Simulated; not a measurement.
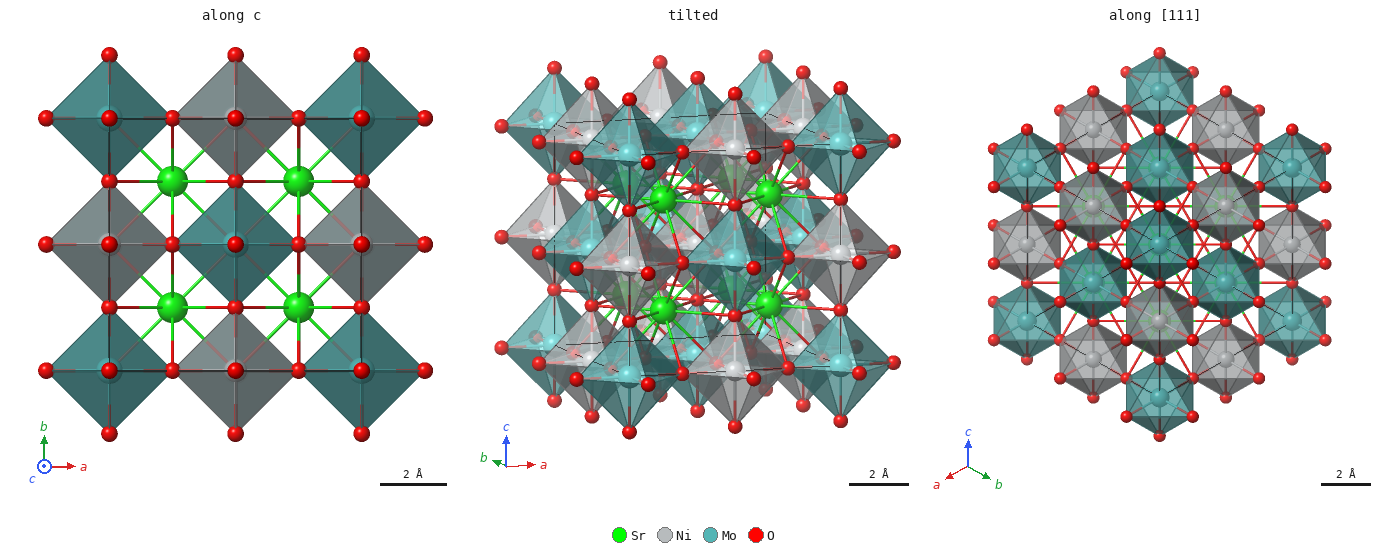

The image is a polyhedral drawing of a crystal, viewed along the c axis, slightly off an axis and along [111]. Atoms at the boundary of the conventional unit cell (the box) are drawn once for each face, edge or corner they touch. A few atoms beyond the faces are included.

The bonds drawn are Mo–O up to 2.41 Å, Ni–O up to 2.41 Å, O–Sr up to 3.39 Å (cut-off distances).

The composition is Sr$_{2}$NiMoO$_{6}$.

Q: Which prototype does it follow?

A: Double perovskite (elpasolite, K₂NaAlF₆ type).

Q: How is Mo coordinated?

A: Each Mo has six O in an octahedral arrangement at about 1.9 Å.

Q: To which atoms is each O bonded?

A: Each O has four Sr, one Ni and one Mo in a distorted octahedral arrangement (about 2.7 Å to Sr, 1.9 Å to Ni, 1.9 Å to Mo).

Q: How far does the bonding extend?

A: The bonds build a three-dimensional framework.

Q: How are the polyhedra built and linked?

A: The polyhedra are MoO6 octahedra and NiO6 octahedra; they share corners.

The model was built from a structure as deposited in the Crystallography Open Database. Earlier steps of the study may have refined or changed the cell and positions. It was run through an electronic-structure code as a DFT input.

At this level of theory the cell isn't at rest (compressed, at 15 GPa and force components up to 1.2 eV/Å), so its distances can differ from those at equilibrium, the more so the softer the solid.

Time and hardware: the PBE+U single point behind this (10 atoms in its input) took 17 s of wall time on 2 threads of Arm Neoverse N1, with a peak memory of 0.52 GiB. Launch command: `dft run input.yaml --threads 2 --pin off --max-ram 5120MiB --backend cpu --events-out ev --progress --plain --runs-dir out`. The host was shared, and the program was a development build.
